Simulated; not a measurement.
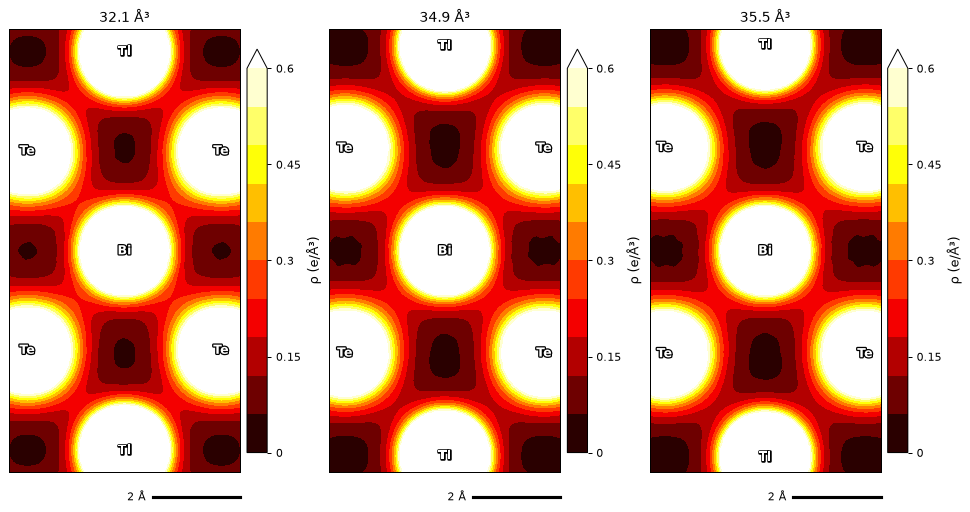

TlBiTe₂. The valence pseudo-density of cells scaled evenly to different volumes (given per atom above each panel), on the (110) plane of each (indices in the axes of the cell below), at one length scale and on one colour scale.

All numbers below come from Kohn-Sham DFT of a periodic cell, PBE, built-in PAW.

The density is the valence pseudo-density of a PAW calculation; it isn't the true density close to the nuclei.

The largest cell:

```
Bi Tl Te
1.0
     4.58623    0.00000    0.00000
    -2.29311    1.32393    7.80728
     2.29311   -3.97179    0.00000
Bi Tl Te
1 1 2
Direct
  0.50000 0.50000 0.50000
  0.00000 0.00000 0.00000
  0.25000 0.75000 0.25000
  0.75000 0.25000 0.75000
```

| volume (Å³/atom) | Bi–Te contact in the plane (Å) | ρ at its midpoint (e/Å³) | pressure (GPa) | 
| --- | --- | --- | --- |
| 32.13 | 3.180 | 0.237 | 3.7 | 
| 34.19 | 3.247 | ? | ? | 
| 34.87 | 3.268 | 0.210 | −0.1 | 
| 35.55 | 3.289 | 0.204 | −0.8 | 

### What values belong in the row with question marks?

Over the known rows ln ρ falls by 1.38 per Å of Bi–Te distance (a least-squares line), which gives 0.216 e/Å³ at 3.247 Å; the calculation gives 0.216 e/Å³. For the pressure, a straight line in volume between the neighbouring rows gives 0.8 GPa; the calculation gives 0.7.

Run times: 4 timed runs behind this (PBE single point; inputs of 4 atoms) needed 10 to 11 s of wall time each, on 2 threads of Arm Neoverse V1. Launch command: `dft run input.yaml --threads 2 --pin off --max-ram 5120MiB --backend cpu --events-out ev --progress --plain --runs-dir out`. The hosts were shared, and the program was a development build.
